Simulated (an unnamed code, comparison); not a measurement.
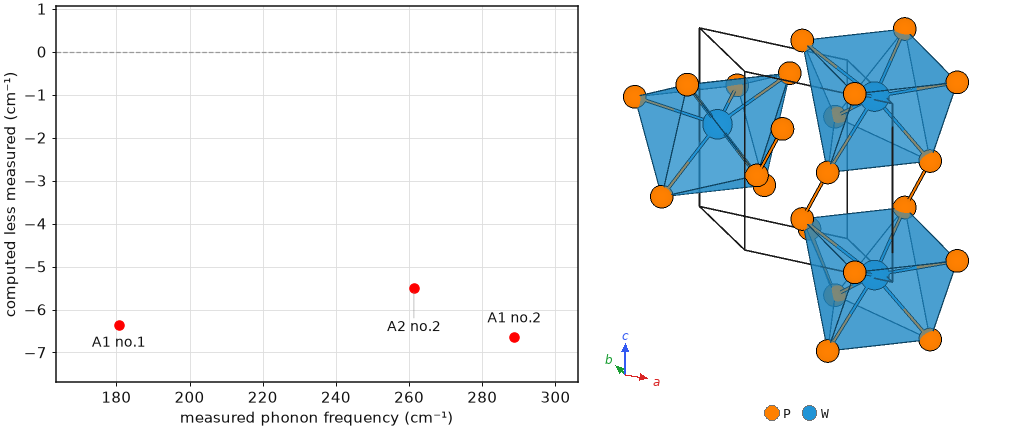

Comparison of calculated and measured values of the phonon frequency for WP₂ (beta-WP2, orthorhombic), space group Cmc2_1 (No. 36). The deviations are plotted against the measured values. The cell is drawn beside the plot.

The measurement: Raman spectroscopy, 532 nm backscattering; bulk crystal.

Where a cell is printed it is the start; the values come from the cell relaxed at the level named.

The mean deviation, computed less measured, is −6.2 cm⁻¹ and the mean absolute deviation 6.2 cm⁻¹; every computed value is too low. The values, computed (measured): A1 no.1 174.3 (180.7); A1 no.2 282.1 (288.7); A2 no.2 255.8 (261.3).

How it was computed, with the unnamed code: density functional and related methods for the ideal system with static nuclei, beside a published experiment.

- method: PBEsol
- wave cutoff: 420 eV
- k mesh: 12x12x8

Starting cell:
```yaml
crystal:
  lattice:
    - [1.58245, -5.57995, 0.00000]
    - [1.58245, 5.57995, 0.00000]
    - [0.00000, 0.00000, 4.97320]
  atoms:
    - { symbol: P, position: [0.57010, 0.42990, 0.11670] }
    - { symbol: P, position: [0.42990, 0.57010, 0.61670] }
    - { symbol: P, position: [0.70200, 0.29800, 0.80030] }
    - { symbol: P, position: [0.29800, 0.70200, 0.30030] }
    - { symbol: W, position: [0.90686, 0.09314, 0.00000] }
    - { symbol: W, position: [0.09314, 0.90686, 0.50000] }
```

Caveats: about the measurement of A1 no.1: temperature of the quoted energy not stated; spectra span 10-300 K, and this mode shifts most with temperature; same zone-centre mode, lowest of A1 symmetry; 22.4 meV is about 181 cm⁻¹, measured at finite temperature against harmonic; about the measurement of A1 no.2: temperature of the quoted energy not stated; spectra span 10-300 K; same zone-centre mode, second of A1 symmetry; 35.8 meV is about 289 cm⁻¹, measured at finite temperature against harmonic; about the measurement of A2 no.2: temperature of the quoted energy not stated; spectra span 10-300 K; same zone-centre mode, second of A2 symmetry; 32.4 meV is about 261 cm⁻¹, measured at finite temperature against harmonic.

Notes kept with the whole set of runs made for this paper; some concern runs or levels that aren't shown here:
- Cells, moduli and phonons were computed without spin-orbit coupling.
- The crystal is metallic or has a gap under 0.25 eV in these runs, so it is treated with smearing and without the long-range dipole term; phonons and elastic constants depend on mesh and smearing, which were not converged separately.
- No plain PBE (with or without D3, U or spin-orbit coupling) level is shown for this crystal: those runs are withheld from this collection, and values built on them are left out with them.

Cost: 4 of the runs behind this (unnamed code) needed 51 s to 5 min of wall time each, on 4 threads of Intel Xeon Platinum 8488C (Sapphire Rapids) or Intel Xeon at 2.5 GHz (Skylake/Cascade Lake), where recorded. Among them: PBEsol cell relaxation (6 atoms), 2 min; PBEsol phonon run, 5 min. Launch command: `dft run input.yaml --threads 4 --pin off --max-ram 10240MiB --backend cpu --events-out ev --progress --plain --runs-dir out`. Each time covers all that its run computed. Some hosts were shared, and the unnamed code was a development build.
